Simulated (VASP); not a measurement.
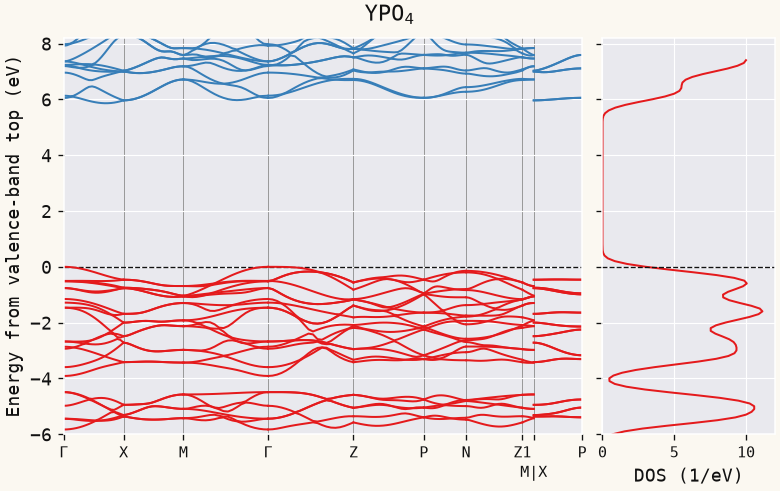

Band structure and density of states. Energies are counted from the top of the valence band. The DOS curve is built from the levels of the k mesh with Gaussians 0.55 eV wide, which also blur the band edges; ripples of that width can come from the mesh.

System: YPO₄, space group I4_1/amd (No. 141), 12 atoms in the primitive cell; a = 6.895 Å, c = 6.028 Å (tetragonal axes).

Method: PBEsol, VASP PAW PBE potentials, release 64 (Y_sv, P, O), no spin polarisation, no spin-orbit coupling, 6×6×6 k mesh, 520 eV cutoff, Gaussian smearing of 0.02 eV (VASP 6.6.1).

### Read off the fundamental gap and say whether it is direct.

An insulator. The gap along this path is 5.86 eV and indirect, from the valence-band top at Γ to the conduction-band bottom between Γ and X; the smallest direct gap is 6.05 eV, at Γ.

### How many bands meet at the valence-band top?

The top valence level at Γ is a single band, not degenerate (spin aside).

### How much do the top valence band and the lowest conduction band disperse along the path?

The top valence band spans 0.7 eV and the lowest conduction band 0.9 eV.

The PAW data sets were made with another functional. LDA, GGA and most meta-GGA functionals understate gaps. The cell was derived from a database entry in an earlier step, so it needn't be the measured one. In reduced coordinates of the cell that was run, X is (0, 0, 0.5), M is (−0.5, 0.5, 0.5), Z is (0.441, 0.441, −0.441), P is (0.25, 0.25, 0.25), N is (0, 0.5, 0) and Z1 is (−0.441, 0.559, 0.441).

The PBEsol band structure behind this (12 atoms in its input) took 15 min (wall time) on one MPI rank of AMD EPYC 9R45 (Zen 5). Command: `mpirun -np 1 vasp_std > vasp.out`. The host was shared, so the time is rough.
